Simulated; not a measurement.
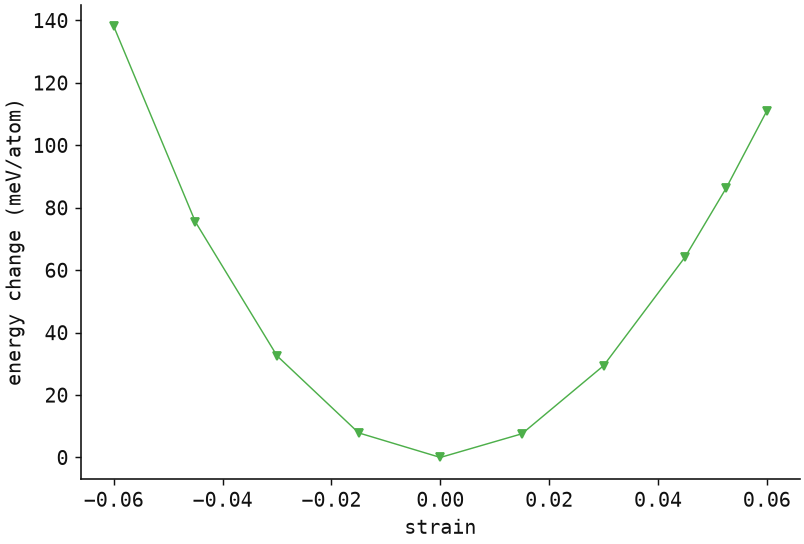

Plotted: energy change against strain.

Method: homogeneous strain of a crystal along one Voigt pattern with engineering shear, fractional coordinates fixed, by plane-wave density functional theory with PAW datasets, free energies less that of the undisturbed cell, pressure positive in compression; scalar-relativistic. Level: r2SCAN, no spin polarisation.

For which of these solids was it computed?
A. Si, Fmmm (No. 69), 15.2 Å³/atom, strain pattern [0, 0, 1, 0, 0, 0]
B. Sn, I4/mmm (No. 139), 29.5 Å³/atom, strain pattern [1, -1, 0, 0, 0, 0]
C. SiO₂, P6_422 (No. 181), 13.6 Å³/atom, strain pattern [1, 1, 0, 0, 0, 0]

Answer. C, SiO₂: energy change from 0 meV/atom to 138 meV/atom. The others give: Si, energy change from 0 meV/atom to 124 meV/atom; Sn, energy change from 0.00 meV/atom to 44.74 meV/atom.

For Sn, limits of the calculation: reference crystal is not relaxed.

Timing: 26 of the runs behind this (r2SCAN single point) needed 4.7 to 94 s of wall time each (median 31 s), on 1 to 2 threads of various AMD EPYC, Arm Neoverse and Intel Xeon processors. The hosts were shared with other jobs. The program was a development build.
